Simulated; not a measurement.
**A series of single points on W3O**

System: W3O (8 atoms in the cell).
Method: DFT PBE, scalar-relativistic, plane waves, PAW, no spin polarisation.

The 6 runs differ only in the geometry, by a shift of atoms along one path in a fixed cell. The shift s is measured from run 4: O8 moves along the Cartesian direction (0.00, 1.00, 0.00), and W1, W2, W3, W4, W5, W6 and O7 with it in fixed proportion. The structure derives from a Materials Project entry.

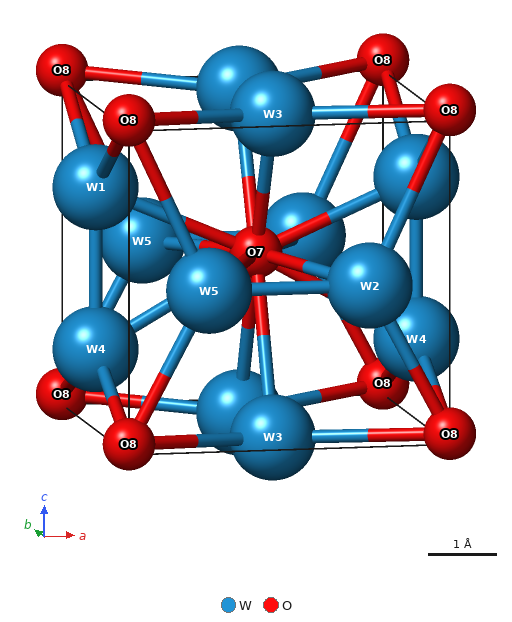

Figure 1. The structure of run 4 (ball-and-stick view of the cell of the calculation, set on other vectors, seen slightly off an axis; atoms are numbered from 1 in the order of the input). An atom can appear more than once, as a periodic image.

### Input of run 4
```yaml
crystal:
  lattice:
    - [4.8845028706, 0.0, 0.0]
    - [0.0, 4.8845028706, 0.0]
    - [0.0, 0.0, 4.8845028706]
  atoms:
    - { symbol: W, position: [0.5, 0.7491891806, 0.0] }
    - { symbol: W, position: [0.0, 0.4989577855, 0.75] }
    - { symbol: W, position: [0.25, -0.0010422145, 0.5] }
    - { symbol: W, position: [0.5, 0.2491891806, 0.0] }
    - { symbol: W, position: [0.0, 0.4989577855, 0.25] }
    - { symbol: W, position: [0.75, -0.0010422145, 0.5] }
    - { symbol: O, position: [0.5, 0.5332684829, 0.5] }
    - { symbol: O, position: [0.0, 0.0332684829, 0.0] }
basis:
  ecutwfc: 420
kpoints:
  mp_grid: { grid: [8, 8, 8] }
hamiltonian:
  xc: pbe
scf:
  occupations: { method: gaussian, width: 0.15 }
output:
  forces: true
  stress: true
  eigenvalues: true
```

Command:
```bash
dft run input.yaml --threads 2 --pin off --max-ram 5120MiB --backend cpu --events-out ev --progress --plain --runs-dir out
```

Lattice vectors (Å) and fractional positions of run 4:
```
   4.884503    0.000000    0.000000
   0.000000    4.884503    0.000000
   0.000000    0.000000    4.884503
W   0.500000  0.749189  0.000000
W   0.000000  0.498958  0.750000
W   0.250000 -0.001042  0.500000
W   0.500000  0.249189  0.000000
W   0.000000  0.498958  0.250000
W   0.750000 -0.001042  0.500000
O   0.500000  0.533268  0.500000
O   0.000000  0.033268  0.000000
```

Run 3 differs from it as follows:
```diff
-    - { symbol: W, position: [0.5, 0.7491891806, 0.0] }
-    - { symbol: W, position: [0.0, 0.4989577855, 0.75] }
-    - { symbol: W, position: [0.25, -0.0010422145, 0.5] }
-    - { symbol: W, position: [0.5, 0.2491891806, 0.0] }
-    - { symbol: W, position: [0.0, 0.4989577855, 0.25] }
-    - { symbol: W, position: [0.75, -0.0010422145, 0.5] }
-    - { symbol: O, position: [0.5, 0.5332684829, 0.5] }
-    - { symbol: O, position: [0.0, 0.0332684829, 0.0] }
+    - { symbol: W, position: [0.5, 0.7495135084, 0.0] }
+    - { symbol: W, position: [0.0, 0.4993746713, 0.75] }
+    - { symbol: W, position: [0.25, -0.0006253287, 0.5] }
+    - { symbol: W, position: [0.5, 0.2495135084, 0.0] }
+    - { symbol: W, position: [0.0, 0.4993746713, 0.25] }
+    - { symbol: W, position: [0.75, -0.0006253287, 0.5] }
+    - { symbol: O, position: [0.5, 0.5199610897, 0.5] }
+    - { symbol: O, position: [0.0, 0.0199610897, 0.0] }
```

### Results, with one run withheld

| run | shift s of O8 (Å) | free energy per atom, from the lowest run given (meV) | pressure (GPa) | force along the path (eV/Å) |
| --- | --- | --- | --- | --- |
| 1 | −0.4225 | 0.00 | 0.51 | −2.291 |
| 2 | −0.0975 | 35.39 | 0.02 | 0.585 |
| 3 | −0.0650 | ? | ? | ? |
| 4 | 0.0000 | 22.93 | 0.18 | 1.458 |
| 5 | 0.0325 | 16.42 | 0.27 | 1.744 |
| 6 | 0.0650 | 8.77 | 0.38 | 2.023 |

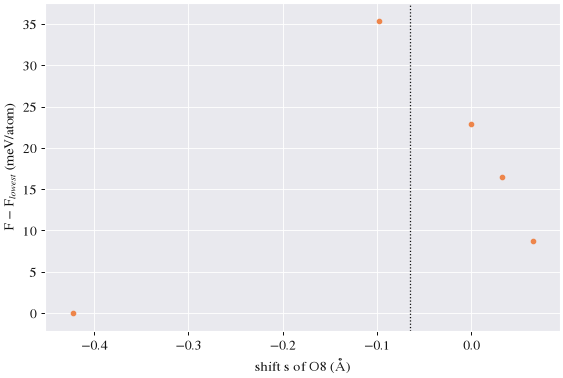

Figure 2. Free energy per atom of the runs given; the dotted line marks run 3.

Estimate the energy of run 3 from the others.

A cubic polynomial in the coordinate, fitted to the 5 runs given, misses them by at most 0.01 meV per atom. With x = s + 0.0845, it reads F = 34.339 − 88.154 x − 556.6 x² + 14.151 x³ (meV per atom). At run 3 it gives 32.41 meV per atom, and the run itself gives 32.42. The slope of the fit gives a force −dF/ds of 0.879 eV/Å along the path (summed over the atoms that move), and the printed forces give 0.877 eV/Å. The fit has no minimum inside this range.

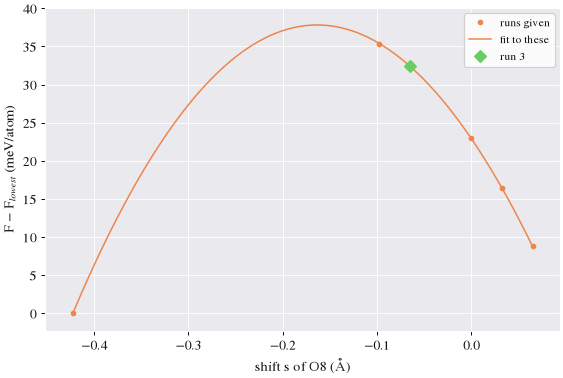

Figure 3. The fit and the withheld run.

### Output, shortened to warnings, some set-up lines, iterations and results (run 3)
```
Basis set: ecut = 420 eV, 2301 PW (Γ), exchange–correlation on 72×72×72 points (8 copies of the dense FFT grid, shifted against one another)
Symmetry: 8 space group operations
k-points: 75 of 512 (time reversal used)
Initial density: superposition of atomic densities (neutral atoms: chi_scale 0, normalization atom), corrected by the library's trained network
[...]
SCF iter   1: F=—  HF=-63432.104296 eV  |F-HF|=—  |Δ(HF+E_count)|=         —  Δρ=1.53e-2  dr2=2.27e-1  ethr=1.77e-3  ⟨swp⟩=4.5  Hψ=16084  notcnv=0
SCF iter   2: F=—  HF=-63432.072333 eV  |F-HF|=—  |Δ(HF+E_count)|=   3.20e-2  Δρ=7.15e-3  dr2=4.93e-2  ethr=2.36e-4  ⟨swp⟩=1.0  Hψ=5028  notcnv=0
SCF iter   3: F=—  HF=-63432.064528 eV  |F-HF|=—  |Δ(HF+E_count)|=   7.81e-3  Δρ=1.27e-3  dr2=1.41e-3  ethr=5.14e-5  ⟨swp⟩=2.0  Hψ=5808  notcnv=0
SCF iter   4: F=—  HF=-63432.064520 eV  |F-HF|=—  |Δ(HF+E_count)|=   7.49e-6  Δρ=1.39e-4  dr2=2.76e-5  ethr=1.47e-6  ⟨swp⟩=2.5  Hψ=5717  notcnv=0
SCF iter   5: F=—  HF=-63432.064475 eV  |F-HF|=—  |Δ(HF+E_count)|=   4.53e-5  Δρ=3.49e-5  dr2=2.35e-6  ethr=2.87e-8  ⟨swp⟩=2.4  Hψ=6613  notcnv=0
SCF iter   6: F=-63432.064474 eV  HF=-63432.064474 eV  |F-HF|=2.56e-8  |Δ(HF+E_count)|=   4.57e-7  Δρ=7.52e-6  dr2=7.23e-8  ethr=1.04e-10  ⟨swp⟩=8.7  Hψ=19587  notcnv=0
SCF 1 converged in 6 iterations: F = -63432.064474 eV  dr2 = 7.23e-8
SCF converged after 6 iterations
Free energy (F): -63432.064474 eV
Harris-Foulkes:  -63432.064474 eV  (|F-HF|=2.56e-8)
Internal energy: -63431.987168 eV  (E = F + TS)
E sigma→0 (E₀):  -63432.025821 eV
Entropy (-TS):   -0.077306 eV (-9.663 meV/atom)
Fermi energy:    19.342444 eV
--- Per-component energies (eV) ---
  E_band       = -638.868525
  E_kinetic    = 3036.594614
  E_local      = -4540.208120  (includes V_loc(G=0)·N_el)
  E_nonlocal   = 109.053107
  E_hartree    = 1593.218682
  E_xc         = -1742.235922
  E_vxc        = -1612.164542  (∫ρ·V_xc dr)
  E_paw        = -51689.030078  (= ΣΔE_a)
  E_vpaw       = -818.587823  (= ΣTr[D̂ρ^β])
  E_aug_tail   = 0.003939  (compensation charges beyond the density's cutoff)
  E_ewald      = -10199.383391
  E_smearing   = -0.077306  (= −TS)
  E_closure    = -0.000000  (closes the sum)
  Σ components = -63432.064474   (vs F -63432.064474, Δ=0.00e0)
--- Forces (eV/Å), atoms counted from 1 ---
  atom   1  W      0.00000000    -0.12088892     0.00000000
  atom   2  W     -0.00000000    -0.15252108    -0.02197870
  atom   3  W     -0.02197870    -0.15252108     0.00000000
  atom   4  W     -0.00000000    -0.12088892     0.00000000
  atom   5  W      0.00000000    -0.15252108     0.02197870
  atom   6  W      0.02197870    -0.15252108     0.00000000
  atom   7  O     -0.00000000     0.42598868     0.00000000
  atom   8  O     -0.00000000     0.42598868     0.00000000
  max |Σ_I F_I| component: 1.15e-4 eV/Å
--- Stress (GPa, compression-positive) ---
        0.104635       0.000000       0.000000
        0.000000      -0.030358       0.000000
        0.000000       0.000000       0.104635
  P = ⅓ Tr σ = 0.0596 GPa (0.596 kbar)
```

Notes: Spin–orbit coupling is left out, which matters for W.

Timing: 6 timed runs behind this (PBE single point; inputs of 8 atoms) needed 33 to 37 s of wall time each (median 35 s), on 2 threads of Intel Xeon at 2.5 GHz (Skylake/Cascade Lake). The hosts were shared, so the times are rough. The program was a development build.
